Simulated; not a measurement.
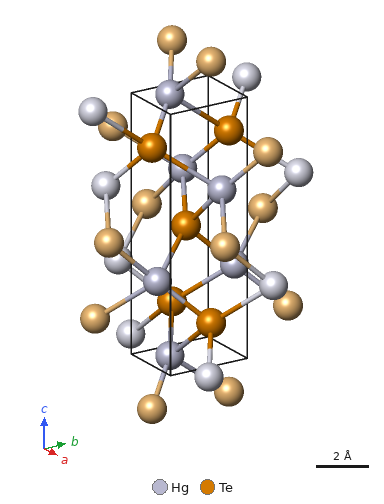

A ball-and-stick rendering, viewed slightly off an axis. Thin lines show the conventional unit cell, with boundary atoms drawn in all their periodic places. Neighbours across the faces are drawn wherever a bond reaches them, in fainter colours.

Connected in the drawing: Hg–Te up to 3.43 Å (cut-off distances).

What is the formula unit?

HgTe. The cell holds 3 Hg, 3 Te, counting shared atoms by their share.

Give the crystal system and centring.

Primitive hexagonal lattice; the crystal system is trigonal.

Does the bonding give isolated units, chains, sheets or a framework?

The bonds build a three-dimensional framework.

Starting structure: a structure listed in the Materials Project. Earlier steps of the study, as a rule a relaxation of our own, may have changed the cell and positions, so they can lie some per cent off the listed ones. The program was used for an electronic-structure calculation on it.

Timing: the r2SCAN single point behind this (6 atoms in its input) took 15 s on 4 threads of Intel Xeon at 2.5 GHz (Skylake/Cascade Lake), with a peak memory of 0.99 GiB. The host was shared, so the time is rough. The program was a development build.
